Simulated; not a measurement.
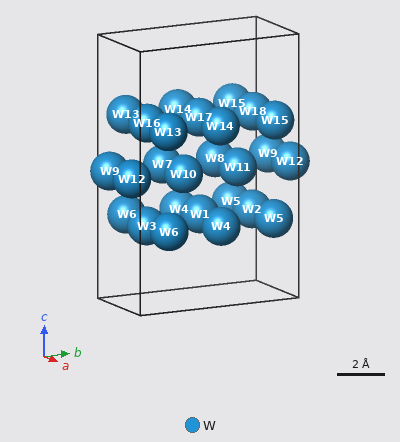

The structure as given in the input (spheres-only view of the cell of the calculation, with the vacuum cut short, seen slightly off an axis; atoms are numbered from 1 in the order of the input).

# Single-point calculation of W (part 1 of 2)

The run: single-point calculation of W (slab, 18 atoms in the cell). Method and program: DFT PBE, scalar-relativistic, plane waves, PAW, no spin polarisation.

The structure derives from an entry of the Crystallography Open Database. It belongs to a series of runs on one base structure; here: the film alone at its places in the stack. Figures and captions count atoms from 1; the log counts them from 0 in places.

### Log
```
Engine: dft, x86_64-unknown-linux-gnu
Pseudopotentials: kind: paw
Pseudopotential: W, paw, valence charge 14, recommended cutoff 420 eV (normal), W.paw
Functional definition: PBE
  parameter kappa = 0.804
  parameter beta = 0.06672455060314922
  exchange = pbe_x(kappa = kappa, mu = beta*pi^2/3)
  correlation = pbe_c(beta = beta)
Crystal: 18 atoms, lattice volume = 1286.107 Å³
Basis set: ecut = 420 eV, 25149 PW (Γ), exchange–correlation on 80×120×384 points (8 copies of the dense FFT grid, shifted against one another)
Bands: 152, of which v1, the nominal top of the filled ones, is band 126 counted from 1 (125 counted from 0)
Symmetry: 1 space group operations
Space group: P1 (ITA 1), of the structure as read, at distance tolerance 1.1e-4 Å
k-points: 18 of 35 (time reversal used)
Non-local potential: W, projectors of the file, l = 0: 3, l = 1: 2, l = 2: 2, l = 3: 1
PAW form: soft (Blöchl's): semilocal exchange-correlation on the pseudo side does not see the compensation charge
PAW one-centre angular grid: W, 590 points (default); XC on 64 Gauss nodes
Initial density: superposition of atomic densities (neutral atoms: chi_scale 0, normalization atom), corrected by the library's trained network
Initial wavefunctions: pseudopotential atomic-orbital guess
Functional: x = pbe(κ = 0.804, μ = 0.2195149727645171), c = pbe(β = 0.06672455060314922)
SCF iter   1: F=—  HF=-186906.971369 eV  |F-HF|=—  |Δ(HF+E_count)|=         —  Δρ=6.42e-3  dr2=2.83e0  ethr=1.77e-3  p=0.015 e·Å  D=2.08e-3 V/Å  ΔV_dip=-0.06 eV  dr2_dipole=1.48e-2  V_vac-E_F(+/−)=5.00/5.06 eV  ⟨swp⟩=10.4  Hψ=14100  notcnv=0
efield: sawtooth ramp at fractional position 0.1236 (placed from the atoms, in the widest stretch of the axis that holds none; the zero of the levels goes with the place), width 0.0400; the density the first Hamiltonian is built on has a dipole p = 0.015 e·Å; the dipole correction subtracts the counter field D = 2.08e-3 V/Å, which shifts the + side's vacuum level by -0.06 eV against the − side's; the planar-averaged density in the ramp window peaks in size at 4.1e-7 e/Å³
preconditioner: auto → LDOS  [metal: Δε(μ)=0.011 eV  Ē_g=4.208 eV  σ=0.100 eV  W_gap=0.06  n_scr=182 (ndim 8)  ℏωp=10.8 eV  f_vac=0.693  D(μ)=17.14/eV (n_scr^D=82)  β→1.0]
SCF iter   2: F=—  HF=-186906.846125 eV  |F-HF|=—  |Δ(HF+E_count)|=   1.25e-1  Δρ=3.75e-3  dr2=8.78e-1  ethr=1.12e-3  p=0.027 e·Å  D=3.84e-3 V/Å  ΔV_dip=-0.11 eV  dr2_dipole=3.34e-3  V_vac-E_F(+/−)=4.76/4.87 eV  ⟨swp⟩=3.1  Hψ=4187  notcnv=0  defer=286
SCF iter   3: F=—  HF=-186906.776062 eV  |F-HF|=—  |Δ(HF+E_count)|=   7.01e-2  Δρ=4.51e-4  dr2=1.43e-2  ethr=3.48e-4  p=0.023 e·Å  D=3.20e-3 V/Å  ΔV_dip=-0.09 eV  dr2_dipole=2.93e-5  V_vac-E_F(+/−)=4.80/4.89 eV  ⟨swp⟩=2.1  Hψ=3537  notcnv=0  defer=286
SCF iter   4: F=—  HF=-186906.775979 eV  |F-HF|=—  |Δ(HF+E_count)|=   8.32e-5  Δρ=1.72e-4  dr2=7.36e-4  ethr=5.69e-6  p=0.023 e·Å  D=3.25e-3 V/Å  ΔV_dip=-0.09 eV  dr2_dipole=6.68e-8  V_vac-E_F(+/−)=4.78/4.87 eV  ⟨swp⟩=2.7  Hψ=3840  notcnv=0  defer=286
SCF iter   5: F=—  HF=-186906.776040 eV  |F-HF|=—  |Δ(HF+E_count)|=   6.12e-5  Δρ=7.30e-5  dr2=1.58e-4  ethr=2.92e-7  p=0.023 e·Å  D=3.17e-3 V/Å  ΔV_dip=-0.09 eV  dr2_dipole=2.73e-7  V_vac-E_F(+/−)=4.77/4.87 eV  ⟨swp⟩=2.7  Hψ=3895  notcnv=0  defer=286
SCF iter   6: F=—  HF=-186906.776048 eV  |F-HF|=—  |Δ(HF+E_count)|=   7.46e-6  Δρ=2.74e-5  dr2=2.03e-5  ethr=6.25e-8  p=0.022 e·Å  D=3.14e-3 V/Å  ΔV_dip=-0.09 eV  dr2_dipole=1.46e-8  V_vac-E_F(+/−)=4.77/4.86 eV  ⟨swp⟩=2.5  Hψ=3685  notcnv=0  defer=286
SCF iter   7: F=—  HF=-186906.776209 eV  |F-HF|=—  |Δ(HF+E_count)|=   1.61e-4  Δρ=8.97e-6  dr2=2.04e-6  ethr=8.04e-9  p=0.022 e·Å  D=3.13e-3 V/Å  ΔV_dip=-0.09 eV  dr2_dipole=6.87e-10  V_vac-E_F(+/−)=4.77/4.86 eV  ⟨swp⟩=2.1  Hψ=3745  notcnv=0  defer=280
SCF iter   8: F=—  HF=-186906.776210 eV  |F-HF|=—  |Δ(HF+E_count)|=   6.76e-7  Δρ=2.96e-6  dr2=3.37e-7  ethr=8.09e-10  p=0.022 e·Å  D=3.12e-3 V/Å  ΔV_dip=-0.09 eV  dr2_dipole=6.23e-10  V_vac-E_F(+/−)=4.77/4.86 eV  ⟨swp⟩=3.6  Hψ=5591  notcnv=0  defer=280
SCF iter   9: F=-186906.776210 eV  HF=-186906.776210 eV  |F-HF|=1.93e-8  |Δ(HF+E_count)|=   2.21e-7  Δρ=1.18e-6  dr2=2.46e-8  ethr=3.97e-11  p=0.022 e·Å  D=3.12e-3 V/Å  ΔV_dip=-0.09 eV  dr2_dipole=1.99e-11  V_vac-E_F(+/−)=4.77/4.86 eV  ⟨swp⟩=17.2  Hψ=14115  notcnv=0
SCF 1 converged in 9 iterations: F = -186906.776210 eV  dr2 = 2.46e-8
  greatest PAW one-centre occupation: 1.000 electrons in one spin orbital (limit 2), on the W atom at site 5 (counted from 0), in its partial waves of l = 0
```

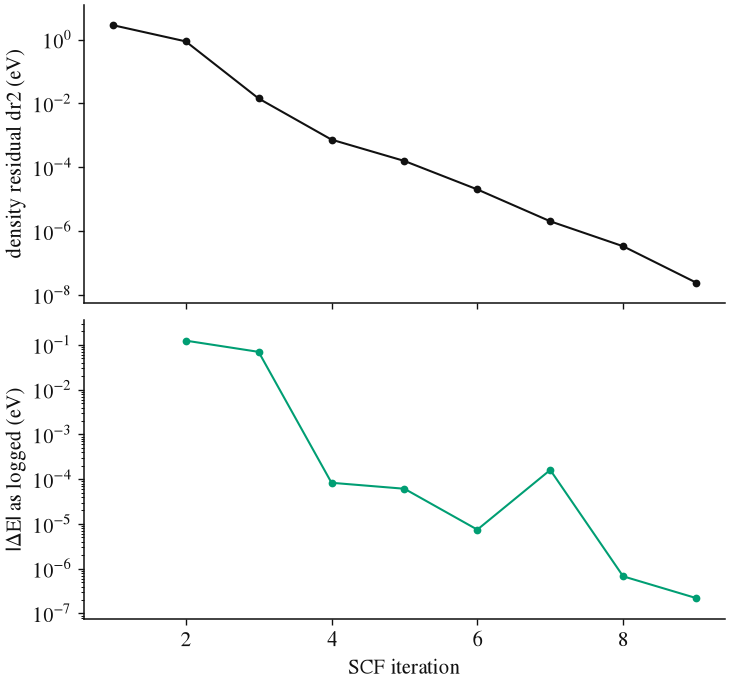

Convergence of the self-consistent field: density residual dr2 and size of the energy change against the SCF iteration. The residual falls at every step.

```
SCF converged after 9 iterations
Free energy (F): -186906.776210 eV
Harris-Foulkes:  -186906.776210 eV  (|F-HF|=1.93e-8)
Internal energy: -186906.695157 eV  (E = F + TS)
E sigma→0 (E₀):  -186906.735684 eV
Entropy (-TS):   -0.081053 eV (-4.503 meV/atom)
Fermi energy:    1.329871 eV
Dipole field:    D = 0.003117 V/Å  (p = 0.022157 e·Å, saw-weighted, corrected)
Work function:   Φ+ = 4.7691 eV   Φ− = 4.8585 eV
Levels:          The Fermi level and band energies are counted from a zero that moves with the ramp; work functions are not
--- Per-component energies (eV) ---
  E_band       = -6745.496553
  E_kinetic    = 8030.038308
  E_local      = -384337.563020  (includes V_loc(G=0)·N_el)
  E_nonlocal   = 24.611512
  E_hartree    = 188016.879547
  E_xc         = -4767.865176
  E_vxc        = -4249.127058  (∫ρ·V_xc dr)
  E_paw        = -154123.440131  (= ΣΔE_a)
  E_vpaw       = -2247.112003  (= ΣTr[D̂ρ^β])
  E_aug_tail   = -0.001066  (compensation charges beyond the density's cutoff)
  E_efield     = 0.000035  (sawtooth field / dipole correction)
  E_vefield    = -0.067007  (∫n·V_field dr)
  E_ewald      = 160250.644833
  E_smearing   = -0.081053  (= −TS)
  E_closure    = 0.000000  (closes the sum)
  Σ components = -186906.776210   (vs F -186906.776210, Δ=0.00e0)
--- Forces (eV/Å), atoms counted from 1 ---
  atom   1  W      0.13237061    -0.20483686    -0.45539106
  atom   2  W      0.10295782     0.25360021    -0.10098559
  atom   3  W      0.01208415     0.20584320     1.72803721
  atom   4  W      0.26224859    -0.22701187     1.27937202
  atom   5  W     -0.08013604     0.05070155     0.18549865
  atom   6  W     -0.47231696    -0.07983004     0.43802984
  atom   7  W      0.02007078    -0.00988234    -0.94881186
  atom   8  W      0.03634996     0.07354255    -0.64126032
  atom   9  W      0.13362480     0.34557993    -0.31631110
  atom  10  W      0.02783700     0.11629785    -0.66570600
  atom  11  W     -0.15606816    -0.32220009    -0.32598648
  atom  12  W      0.01494507    -0.19136747    -0.80755658
  atom  13  W      0.02463685    -0.05545311     0.19060539
  atom  14  W     -0.05351770    -0.00328699     0.06647850
  atom  15  W     -0.02688651    -0.04667744     0.14950566
  atom  16  W     -0.05370843    -0.05589705     0.03290206
  atom  17  W      0.09931774     0.15165300     0.15238057
  atom  18  W     -0.02381225    -0.00077460     0.03924026
  max |Σ_I F_I| component: 4.12e-5 eV/Å
--- Stress (GPa, compression-positive) ---
       -3.333873      -0.441027       0.003180
       -0.441027      -6.634134      -0.006652
        0.003180      -0.006652      -0.726859
  P = ⅓ Tr σ = -3.5650 GPa (-35.650 kbar)
--- Band table (eV; the first three rows and the last of 18) ---
  k-point 0: bands = ["-72.7544", "-72.7171", "-72.7133", "-72.6695", "-72.6659", "-72.6591", "-72.6554", "-72.6201", "-72.5505", "-72.5418", "-72.5373", "-72.5224", "-72.5161", "-72.4904", "-72.4803", "-72.4741", "-72.4584", "-72.4549", "-37.6033", "-37.4932", "-37.4898", "-37.4345", "-37.3968", "-37.3899", "-37.3648", "-37.3081", "-37.2962", "-37.2411", "-37.2378", "-37.2195", "-37.2144", "-37.1664", "-37.0702", "-37.0587", "-37.0062", "-37.0008", "-36.9667", "-36.9448", "-36.9148", "-36.9032", "-36.8954", "-36.8827", "-36.8527", "-36.8371", "-36.8031", "-36.7799", "-36.7715", "-36.7600", "-36.7486", "-36.7404", "-36.7275", "-36.6224", "-36.6122", "-36.5615", "-36.5525", "-36.5236", "-36.5218", "-36.4905", "-36.4840", "-36.4803", "-36.4765", "-36.4505", "-36.4410", "-36.4292", "-36.3621", "-36.3257", "-36.2859", "-36.2563", "-36.2303", "-36.2144", "-36.2062", "-36.1976", "-7.1456", "-4.9627", "-4.7982", "-4.7767", "-4.3660", "-4.0914", "-3.7736", "-3.7153", "-3.6997", "-3.4003", "-3.3679", "-3.1779", "-3.1647", "-3.0270", "-2.9569", "-2.8862", "-2.8438", "-2.4711", "-1.9833", "-1.8770", "-1.7903", "-1.7463", "-1.6841", "-1.6466", "-1.6047", "-1.5713", "-1.4964", "-1.4584", "-1.3060", "-1.2562", "-1.2204", "-1.1036", "-0.9697", "-0.9379", "-0.7521", "-0.4846", "-0.4471", "-0.0955", "0.0268", "0.0878", "0.1911", "0.2639", "0.3898", "0.4111", "0.5031", "0.6564", "0.6898", "0.8331", "0.9335", "1.2709", "1.3350", "1.3563", "1.6732", "1.7290", "1.8702", "1.8905", "2.2952", "2.5703", "2.6336", "2.6767", "2.7865", "2.8338", "2.8712", "2.8786", "3.0247", "3.0418", "3.1247", "3.1467", "3.2056", "3.2273", "3.2966", "3.3514", "3.4125", "3.4202", "3.4672", "3.4871", "3.5529", "3.6635", "3.7587", "3.8634"]
```

The PBE single point behind this (18 atoms in its input) took 30 s on 8 threads of Intel Xeon 6975P-C (Granite Rapids), with a peak memory of 7.1 GiB. The command was `dft run input.yaml --threads 8 --pin off --max-ram 20480MiB --backend cpu --events-out ev --progress --plain --runs-dir out`. The host was shared with other jobs. The program was a development build.
